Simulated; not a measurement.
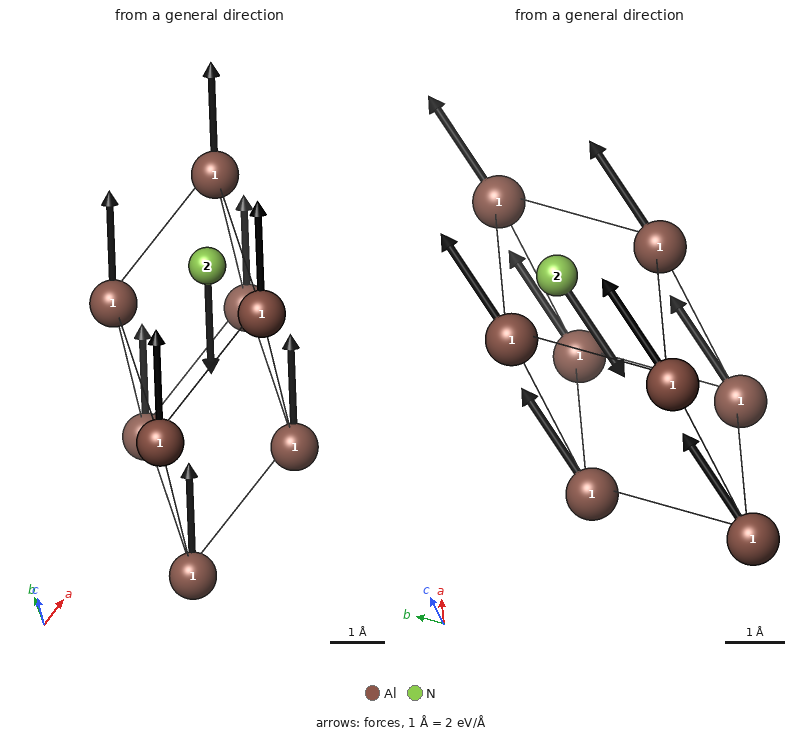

Structure drawing (spheres-only), viewed from two general directions. One simulation cell is framed, with atoms on its boundary repeated. The arrows are the computed forces on the atoms.

System: AlN. The calculation: DFT LDA, scalar-relativistic, plane waves, PAW, with a cutoff energy of 420 eV, a 10×10×10 grid in reciprocal space, Gaussian smearing of 0.05 eV, no spin polarisation.

Is the structure at rest?

Answer. No. The atoms still feel forces of up to about 3.5 eV/Å, far above a usual threshold of 0.01 to 0.03 eV/Å.

Find the atom with the largest force.

Answer. Al1 and N2, about 3.5 eV/Å.

The cell started as a structure listed in the Materials Project. The cell was then strained or its atoms displaced on purpose. It was run through an electronic-structure code as a DFT input.

Cost: the LDA single point behind this (2 atoms in its input) took 4.2 s of wall time on one thread of Arm Neoverse V2, with a peak memory of 0.33 GiB. The host was shared, so the time is rough. The program was a development build.
